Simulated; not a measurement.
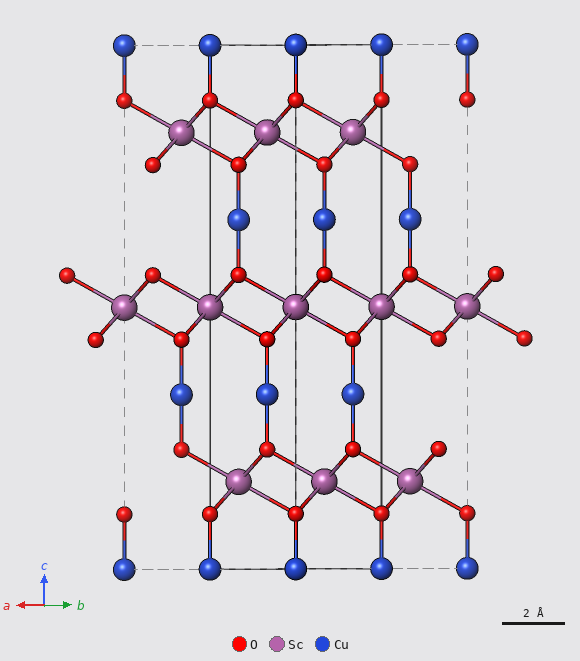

The image is a ball-and-stick drawing of a crystal, viewed along [110]. The drawing covers 2×2×1 cells, and the solid lines enclose one drawn cell (a repeat of the simulation cell). Some atoms of the next cells are drawn as well.

Cell constants: a = 3.22 Å, b = 3.23 Å, c = 17.09 Å, α = 90.21°, β = 90.57°, γ = 120.43°.

A stick is drawn for Cu–O up to 2.27 Å, O–Sc up to 2.68 Å (cut-off distances).

The composition is ScCuO2.

Q: What does the coordination shell of Sc look like?

A: Six O in a distorted octahedral arrangement at about 2.1 Å.

Q: Describe the environment of the O atoms.

A: Each O has three Sc and one Cu in a distorted tetrahedral arrangement (about 2.1 Å to Sc, 1.8 Å to Cu).

Q: In how many dimensions do the bonds extend?

A: The bonds build a three-dimensional framework.

Provenance: a structure as deposited in the Crystallography Open Database. The cell was then strained or its atoms displaced on purpose. It was set up as input for a calculation with the program.

Time and hardware: a run of the calculation behind this (4 atoms in its input) lasted 1.9 s of wall time on one thread of Intel Xeon Platinum 8488C (Sapphire Rapids), with a peak memory of 0.42 GiB. The host was shared, and the program was a development build.
